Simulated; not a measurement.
**Run report: Ta$_{27}$BN$_{27}$ (charge +1), single-point calculation (part 2 of 2)**

Continued. System: Ta$_{27}$BN$_{27}$ (defect cell, 55 atoms in the cell, total charge +1). Method: DFT PBE, scalar-relativistic, plane waves, PAW, spin-polarised; cutoff 420 eV, 3×3×2 k-mesh, Gaussian smearing of 0.05 eV, collinear spins. The structure derives from an entry of the Crystallography Open Database.

## Output, continued
```
  k-point 1 ↑: bands = ["-49.6504", "-49.5469", "-49.4807", "-49.4704", "-49.3966", "-49.3910", "-49.3834", "-49.3694", "-49.3652", "-49.3625", ... 90 levels left out ..., "-15.2237", "-15.1770", "-15.0300", "-15.0281", "-15.0120", "-14.9883", "-14.9721", "-14.6013", "1.6296", "2.0592", "2.4165", "3.2353", "3.2498", "3.2585", "3.2674", "3.2915", "3.2928", "3.3022", "3.3379", "3.3440", "3.5577", "3.6528", "3.6865", "3.7818", "3.7856", "3.8092", "3.8584", "3.9393", "4.0092",
      "4.0245", "4.0565", "4.0742", "4.1396", "4.1533", "4.1653", "10.0315", "10.9816", "11.3188", "11.3840", "11.4153", "11.5742", "11.5982", "11.6953", "11.6999", "11.7246", "11.7598", "11.7762", "11.8012", "11.8109", "11.8208", "11.8281", "11.8462", "11.8637", "11.8760", "11.9796", "12.0146", "12.3624", "12.5090", "12.5837", "12.5986", "12.6258", "12.6551", "12.7649", "12.8012", "12.8283", "12.8641", "12.9023", "12.9440", "12.9851",
      "13.0810", "13.2689", "13.3150", "13.3999", "13.5246", "13.6359", "13.7638", "13.7832", "13.8072", "13.8574", "13.8652", "13.8910", "13.9154", "13.9478", "13.9703", "13.9979", "14.0302", "14.1049", "14.1296", "14.1526", "14.2068", "14.3534", "14.5069", "14.5832", "14.6133", "14.6931", "14.7253", "14.7399", "14.7783", "14.8533", "14.9281", "14.9779", "15.0007", "15.0368", "15.0534", "15.0692", "15.0947", "15.1104", "15.1589", "15.1818",
      "15.3793", "15.4164", "15.5503", "15.6161", "15.7641", "15.8795", "15.9129", "15.9612", "16.5886", "16.9112", "16.9874", "17.0555", "17.1162", "17.1283", "17.2194", "17.3520", "17.3812", "17.4318", "17.5059", "17.5465", "17.7649", "17.8525", "17.8909", "17.9024", "17.9611", "17.9775", "18.0419", "18.0667", "18.2001", "18.2168", "18.2536", "18.3177", "18.3885", "18.7200", "19.1579", "19.5906", "20.3252", "20.7460", "20.8473", "20.9394",
      "20.9770", "21.0613", "21.2699", "21.2744", "21.3116", "21.3178", "21.3447", "21.3732", "21.4002", "21.4110", "21.5076", "21.5406", "21.6511", "21.6660", "21.7133", "21.7292", "21.7576", "21.8219", "21.8589", "21.8981", "21.9023", "21.9206", "22.0167", "22.0745", "22.1389", "22.2049", "22.2270", "22.2424", "22.3139", "22.3951", "22.4307", "22.4825", "22.5027", "22.5313", "22.6118", "22.6309", "22.7048", "22.7747", "22.8115", "22.8366",
      "22.8862", "22.9205", "22.9419", "22.9761", "22.9890", "23.0428", "23.0857", "23.1076", "23.1352", "23.1853", "23.2150"]
  k-point 2 ↑: bands = ["-49.6504", "-49.5473", "-49.4801", "-49.4710", "-49.3951", "-49.3917", "-49.3836", "-49.3731", "-49.3656", "-49.3598", ... 90 levels left out ..., "-15.3179", "-15.3059", "-15.2438", "-15.1971", "-15.0936", "-14.8363", "-14.8202", "-14.5535", "1.5451", "2.0807", "2.5509", "2.7101", "3.1774", "3.2681", "3.3075", "3.4053", "3.4380", "3.4856", "3.5030", "3.5651", "3.7137", "3.7637", "3.7739", "3.7909", "3.8017", "3.8152", "3.8286", "3.8449", "3.8496",
      "3.8643", "3.8872", "4.0324", "4.0483", "4.0814", "4.1957", "10.0995", "10.7275", "11.1410", "11.2139", "11.3552", "11.4005", "11.4325", "11.4968", "11.5674", "11.5991", "11.6688", "11.7630", "11.8519", "11.8941", "11.9594", "11.9868", "12.0378", "12.1630", "12.2178", "12.2381", "12.3241", "12.3531", "12.3832", "12.4727", "12.6013", "12.6088", "12.6617", "12.6848", "12.8631", "12.9052", "12.9546", "12.9961", "13.0186", "13.0386",
      "13.0931", "13.1392", "13.2782", "13.3175", "13.4146", "13.4557", "13.5704", "13.6603", "13.7510", "13.7958", "13.8443", "13.8681", "13.8925", "13.9699", "13.9928", "14.0299", "14.0664", "14.0903", "14.1125", "14.1538", "14.1985", "14.2295", "14.4453", "14.5002", "14.5666", "14.6623", "14.6985", "14.7356", "14.8634", "14.9173", "15.0951", "15.1061", "15.1298", "15.1413", "15.1819", "15.2416", "15.2704", "15.3190", "15.3973", "15.4162",
      "15.4769", "15.5244", "15.5472", "15.6337", "15.6970", "15.7725", "15.9584", "16.0056", "16.0987", "16.1506", "16.4578", "16.8097", "16.9858", "17.1496", "17.2187", "17.3777", "17.3998", "17.4818", "17.5313", "17.5790", "17.6449", "17.6617", "17.8618", "17.9249", "17.9557", "18.0094", "18.1916", "18.4701", "18.6509", "18.7122", "18.8427", "18.8799", "19.1164", "19.5230", "19.7963", "20.1633", "20.2638", "20.6386", "20.7285", "20.7881",
      "20.8100", "20.9246", "20.9500", "20.9786", "21.0032", "21.0450", "21.0917", "21.1164", "21.1269", "21.1826", "21.3076", "21.3543", "21.4239", "21.4844", "21.5555", "21.6389", "21.7143", "21.7881", "21.8228", "21.8660", "21.8914", "21.9684", "21.9996", "22.0732", "22.0901", "22.1728", "22.2064", "22.2178", "22.2707", "22.3106", "22.3333", "22.3595", "22.4190", "22.4939", "22.5302", "22.5757", "22.7157", "22.7563", "22.8128", "22.8513",
      "22.9017", "22.9341", "22.9480", "22.9774", "23.0073", "23.0425", "23.1103", "23.1276", "23.1872", "23.2262", "23.2575"]
  k-point 9 ↓: bands = ["-49.6504", "-49.5469", "-49.4806", "-49.4704", "-49.3964", "-49.3910", "-49.3832", "-49.3699", "-49.3653", "-49.3626", ... 90 levels left out ..., "-15.2263", "-15.1801", "-15.0296", "-15.0275", "-15.0114", "-14.9877", "-14.9715", "-14.6011", "1.7125", "2.2621", "2.4322", "2.7741", "2.8774", "3.0657", "3.1808", "3.3210", "3.3271", "3.3878", "3.4639", "3.5644", "3.6250", "3.6815", "3.7708", "3.8559", "3.8776", "3.9330", "3.9450", "3.9561", "3.9831",
      "3.9941", "4.0083", "4.0723", "4.0950", "4.1149", "4.1226", "10.0108", "10.9899", "11.1305", "11.2440", "11.2849", "11.3289", "11.4279", "11.4924", "11.5477", "11.5976", "11.6298", "11.7872", "11.9202", "11.9997", "12.0572", "12.0907", "12.1223", "12.1381", "12.1789", "12.2120", "12.2259", "12.3013", "12.3478", "12.3719", "12.4244", "12.4745", "12.6353", "12.6872", "12.7425", "12.8353", "12.9248", "12.9438", "12.9859", "13.2735",
      "13.3092", "13.4480", "13.4693", "13.4991", "13.5275", "13.5732", "13.6379", "13.6763", "13.7288", "13.7558", "13.7870", "13.8430", "13.9034", "13.9148", "14.0000", "14.0225", "14.0548", "14.0824", "14.1146", "14.1287", "14.1548", "14.1749", "14.1829", "14.3060", "14.3831", "14.4015", "14.6393", "14.7314", "14.8078", "14.8386", "14.9102", "14.9379", "14.9684", "15.1466", "15.1949", "15.2232", "15.4063", "15.4451", "15.4982", "15.5129",
      "15.5489", "15.5740", "15.6431", "15.6785", "15.7400", "15.7825", "15.8368", "15.9271", "16.4746", "16.7809", "16.8755", "16.9018", "16.9938", "17.1058", "17.1359", "17.2676", "17.2825", "17.3557", "17.6565", "17.6979", "17.7567", "17.8088", "17.8462", "17.9222", "17.9498", "18.0225", "18.0486", "18.1431", "18.1909", "18.2165", "18.2989", "18.5041", "18.6773", "19.0119", "19.5683", "19.9629", "20.2211", "20.3528", "20.5917", "20.7135",
      "20.7467", "20.8040", "20.9095", "20.9399", "21.0024", "21.0360", "21.0762", "21.1302", "21.2435", "21.3609", "21.4386", "21.4651", "21.5416", "21.5566", "21.5992", "21.6962", "21.7291", "21.7636", "21.8168", "21.8676", "21.9307", "21.9433", "21.9702", "22.0504", "22.0996", "22.1521", "22.1747", "22.2029", "22.2297", "22.2635", "22.4025", "22.4897", "22.5167", "22.5732", "22.6529", "22.7303", "22.7572", "22.8044", "22.8295", "22.8788",
      "22.9483", "23.0217", "23.0863", "23.1105", "23.1626", "23.1954", "23.2210", "23.2465", "23.2934", "23.3080", "23.3364"]
--- Löwdin populations: 55 sites ---
  site symbol       q [e]    m [muB]
     0     Ta     12.2644     0.0000
     1     Ta     12.3381     0.0000
     2     Ta     12.4050     0.0000
     3     Ta     12.3539     0.0000
     4     Ta     12.3466     0.0000
     5     Ta     12.3581     0.0000
     6     Ta     12.3623     0.0000
     7     Ta     12.3546     0.0000
     8     Ta     12.3657     0.0000
     9     Ta     12.1124     0.0000
    10     Ta     12.1324     0.0000
    11     Ta     12.1172     0.0000
    12     Ta     12.0891     0.0000
    13     Ta     12.1248     0.0000
    14     Ta     12.1242    -0.0000
    15     Ta     12.1362    -0.0000
    16     Ta     12.1195    -0.0000
    17     Ta     12.1033    -0.0000
    18     Ta     12.0066     0.0000
    19     Ta     12.1160    -0.0000
    20     Ta     12.1097    -0.0000
    21     Ta     12.0790    -0.0000
    22     Ta     12.1242    -0.0000
    23     Ta     12.1156     0.0000
    24     Ta     12.1392     0.0000
    25     Ta     12.1230    -0.0000
    26     Ta     12.1064    -0.0000
    27      N      5.6749     0.0000
    28      N      5.6661     0.0000
    29      N      5.6745     0.0000
    30      N      5.6689     0.0000
    31      N      5.6726     0.0000
    32      N      5.6721     0.0000
    33      N      5.6786     0.0000
    34      N      5.6750    -0.0000
    35      N      5.6711     0.0000
    36      N      5.6727     0.0000
    37      N      5.6588    -0.0000
    38      N      5.6718     0.0000
    39      N      5.6796     0.0000
    40      N      5.6850    -0.0000
    41      N      5.6740     0.0000
    42      N      5.6621     0.0000
    43      N      5.6650    -0.0000
    44      N      5.6678     0.0000
    45      N      5.6773     0.0000
    46      N      5.6759     0.0000
    47      N      5.6748     0.0000
    48      N      5.6629     0.0000
    49      N      5.6680    -0.0000
    50      N      5.6726     0.0000
    51      N      5.6352    -0.0000
    52      N      5.5205    -0.0000
    53      N      5.6752     0.0000
    54      B      3.5048     0.0000
  spilling = 0.004948 (of n_electrons = 488.000000)
--- Bader charges: 55 sites ---
  site symbol  charge [e]  shift [e]    m [muB]
     0     Ta      1.4923     0.0001     0.0000
     1     Ta      1.2537     0.0004     0.0000
     2     Ta      1.2272     0.0025     0.0000
     3     Ta      1.3173     0.0026     0.0000
     4     Ta      1.3210     0.0026     0.0000
     5     Ta      1.2977     0.0026     0.0000
     6     Ta      1.2886     0.0025     0.0000
     7     Ta      1.3023     0.0025     0.0000
     8     Ta      1.2823     0.0026     0.0000
     9     Ta      1.8814     0.0000     0.0000
    10     Ta      1.8852     0.0003     0.0000
    11     Ta      1.8948     0.0002     0.0000
    12     Ta      1.9153     0.0003     0.0000
    13     Ta      1.8812     0.0002     0.0000
    14     Ta      1.8789     0.0001     0.0000
    15     Ta      1.7729     0.0022     0.0000
    16     Ta      1.8785     0.0002     0.0000
    17     Ta      1.9370     0.0006     0.0000
    18     Ta      2.0539     0.0002     0.0000
    19     Ta      1.8960     0.0002     0.0000
    20     Ta      1.9172     0.0003     0.0000
    21     Ta      1.9277     0.0000     0.0000
    22     Ta      1.8613     0.0003     0.0000
    23     Ta      1.9161     0.0005     0.0000
    24     Ta      1.8262     0.0000     0.0000
    25     Ta      1.9030     0.0005     0.0000
    26     Ta      1.9235     0.0006     0.0000
    27      N     -1.6432     0.0010     0.0000
    28      N     -1.6248     0.0010     0.0000
    29      N     -1.6586     0.0011     0.0000
    30      N     -1.6572     0.0010     0.0000
    31      N     -1.6646     0.0009     0.0000
    32      N     -1.6612     0.0011     0.0000
    33      N     -1.6629     0.0009     0.0000
    34      N     -1.6705     0.0017     0.0000
    35      N     -1.6497     0.0009     0.0000
    36      N     -1.6427     0.0008     0.0000
    37      N     -1.6368     0.0010     0.0000
    38      N     -1.6522     0.0009     0.0000
    39      N     -1.6647     0.0009     0.0000
    40      N     -1.6683     0.0008     0.0000
    41      N     -1.6565     0.0009     0.0000
    42      N     -1.6572     0.0015     0.0000
    43      N     -1.6579     0.0014     0.0000
    44      N     -1.6558     0.0012     0.0000
    45      N     -1.6582     0.0009     0.0000
    46      N     -1.6642     0.0008     0.0000
    47      N     -1.6604     0.0010     0.0000
    48      N     -1.6575     0.0011     0.0000
    49      N     -1.6546     0.0010     0.0000
    50      N     -1.6596     0.0011     0.0000
    51      N     -1.5919     0.0005     0.0000
    52      N     -1.8044     0.0016     0.0000
    53      N     -1.6515     0.0008     0.0000
    54      B     -0.1457     0.0060     0.0000
  estimated error of the sums over rays = 1.0e-3 e
```

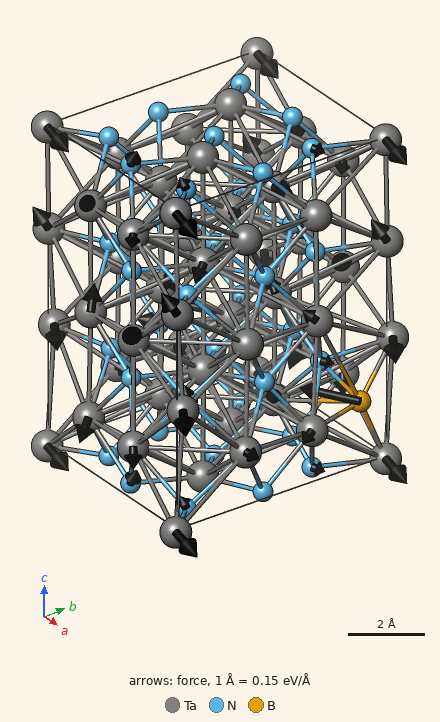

Figure 1. Forces on the atoms as black arrows (ball-and-stick view of the cell of the calculation, seen slightly off an axis); the smallest are left out. The largest act on B55 (0.26 eV/Å); Ta1 (0.16 eV/Å); Ta2 (0.13 eV/Å); Ta3, Ta20 (0.12 eV/Å), among others. Atoms are counted from 1 in the order of the input and aren't labelled in the picture. The geometry is not a stationary point of this energy.

The run was set up as follows.

## Input file
```yaml
crystal:
  lattice:
    - [7.7865, 4.495538, 0.0]
    - [-7.7865, 4.495538, 0.0]
    - [0.0, 0.0, 8.724]
  atoms:
    - { symbol: Ta, position: [-0.0044257843, -0.0029463562, -0.0103672585], spin: 0.2 }
    - { symbol: Ta, position: [0.0014534685, 0.0274866312, 0.3644706693], spin: 0.2 }
    - { symbol: Ta, position: [-0.0010474292, 0.0028894816, 0.6710277963] }
    - { symbol: Ta, position: [0.3339250303, 0.6641814553, -0.0021999217] }
    - { symbol: Ta, position: [0.3356198519, 0.6660026032, 0.3321412771] }
    - { symbol: Ta, position: [0.3333706461, 0.6664775001, 0.6658348793] }
    - { symbol: Ta, position: [0.6622655032, 0.3295969029, -0.0021386811] }
    - { symbol: Ta, position: [0.6645893406, 0.3322902306, 0.3321291888] }
    - { symbol: Ta, position: [0.6641623406, 0.3327271903, 0.6658517508] }
    - { symbol: Ta, position: [0.3327139985, 0.3324302949, 0.1668901472] }
    - { symbol: Ta, position: [0.3356761385, 0.3359947738, 0.5003233805] }
    - { symbol: Ta, position: [0.3330939366, 0.3336818284, 0.8323636126] }
    - { symbol: Ta, position: [0.6589480233, 0.0003314812, 0.1655562915] }
    - { symbol: Ta, position: [0.6617691886, 0.0013489474, 0.4998181835] }
    - { symbol: Ta, position: [0.662757078, -0.0012632206, 0.8331026815] }
    - { symbol: Ta, position: [0.0001272722, 0.6439895745, 0.1601407019], spin: 0.2 }
    - { symbol: Ta, position: [0.0014845159, 0.6672625659, 0.4987376142] }
    - { symbol: Ta, position: [-0.0018062786, 0.6635259989, 0.8295791855] }
    - { symbol: Ta, position: [0.3223303425, 0.9943654748, 0.1679048369] }
    - { symbol: Ta, position: [0.3305483184, 0.9995508522, 0.4996591607] }
    - { symbol: Ta, position: [0.3307293594, 0.9982103261, 0.8331665072] }
    - { symbol: Ta, position: [0.6666478588, 0.664970172, 0.1617030092], spin: 0.2 }
    - { symbol: Ta, position: [0.6698829345, 0.671205248, 0.4962525325] }
    - { symbol: Ta, position: [0.6651227888, 0.6647617216, 0.8291726632] }
    - { symbol: Ta, position: [-0.0018203725, 0.3279741351, 0.1652411289] }
    - { symbol: Ta, position: [-0.0012970331, 0.3370938644, 0.5013537258] }
    - { symbol: Ta, position: [-0.0014460003, 0.3306546523, 0.8314500537] }
    - { symbol: "N", position: [0.2013988727, 0.7925634002, -0.0033707833] }
    - { symbol: "N", position: [0.2016164026, 0.7927813082, 0.3333246287] }
    - { symbol: "N", position: [0.2012562868, 0.7969223063, 0.6656190894] }
    - { symbol: "N", position: [0.5334319596, 0.4631927779, -0.0009425645] }
    - { symbol: "N", position: [0.5389596501, 0.468759408, 0.3314229416] }
    - { symbol: "N", position: [0.5359491098, 0.4663444588, 0.6640788327] }
    - { symbol: "N", position: [0.8643263611, 0.127627689, -0.0008385602] }
    - { symbol: "N", position: [0.8582677491, 0.1378380194, 0.3344296759] }
    - { symbol: "N", position: [0.8649014628, 0.1321150157, 0.66765525] }
    - { symbol: "N", position: [0.2583170109, 0.1294979914, -0.0009705426] }
    - { symbol: "N", position: [0.2651025651, 0.1360481465, 0.3374179715] }
    - { symbol: "N", position: [0.262223677, 0.1320304338, 0.6678764477] }
    - { symbol: "N", position: [0.596369064, 0.7976995399, -0.0013521838] }
    - { symbol: "N", position: [0.5991135192, 0.7998477895, 0.3303525843] }
    - { symbol: "N", position: [0.5957500969, 0.7983960572, 0.6640966069] }
    - { symbol: "N", position: [-0.0750566223, 0.4558204439, -0.0079916138] }
    - { symbol: "N", position: [-0.0727382187, 0.4617438731, 0.3353105779] }
    - { symbol: "N", position: [-0.0733584489, 0.4634380475, 0.6660709292] }
    - { symbol: "N", position: [0.200520927, 0.4013442197, -0.0014366637] }
    - { symbol: "N", position: [0.2010358081, 0.4039201076, 0.3336889096] }
    - { symbol: "N", position: [0.2014446744, 0.404515418, 0.6663022931] }
    - { symbol: "N", position: [0.5285664833, 0.0676322885, 0.000635535] }
    - { symbol: "N", position: [0.5291067891, 0.069477642, 0.3311698406] }
    - { symbol: "N", position: [0.5319528907, 0.0702579616, 0.666912288] }
    - { symbol: "N", position: [0.8625583493, 0.7270453406, -0.0106012746], spin: 0.2 }
    - { symbol: "N", position: [0.8866895216, 0.7527134158, 0.3235336922], spin: 0.2 }
    - { symbol: "N", position: [0.8693015022, 0.7384586135, 0.6639982702] }
    - { symbol: B, position: [0.9973629894, 0.8745657089, 0.1979538679], spin: 0.2 }
magnetization:
  spin_polarized: true
total_charge: 1
basis:
  ecutwfc: 420
  fft_grid_basis: typed
kpoints:
  mp_grid: { grid: [3, 3, 2] }
hamiltonian:
  xc: pbe
  pseudopotentials: { kind: paw }
scf:
  occupations: { method: gaussian, width: 0.05 }
output:
  forces: true
  stress: false
  eigenvalues: true
  bader: true
  write_density: true
  volumetric_format: npy
  populations: true
```

Command:
```bash
dft run input.yaml --threads 8 --pin off --max-ram 16384MiB --backend cpu --events-out ev --progress --plain --runs-dir out
```

## Summary

- outcome: converged
- electrons treated: 488
- free energy: −278772.1129 eV
- Fermi energy: 19.821 eV
- gap on the k-point mesh: none (metallic)
- net moment of the cell: 0.00 μB
- integrated absolute moment: 0.00 μB
- largest force (length of the vector): 0.264 eV/Å
- hardware: 8 threads of Arm Neoverse N1, 98 GiB of memory available, shared host
- wall time: 8.3 min (CPU time 62 min)
- peak memory: 7.5 GiB

## Notes

Warnings of the run: starting moments were lost or changed. The cell is charged and computed with a neutralising background, so its energy and pressure depend on the cell and aren't those of a real crystal. Spin–orbit coupling is left out, which matters for Ta.
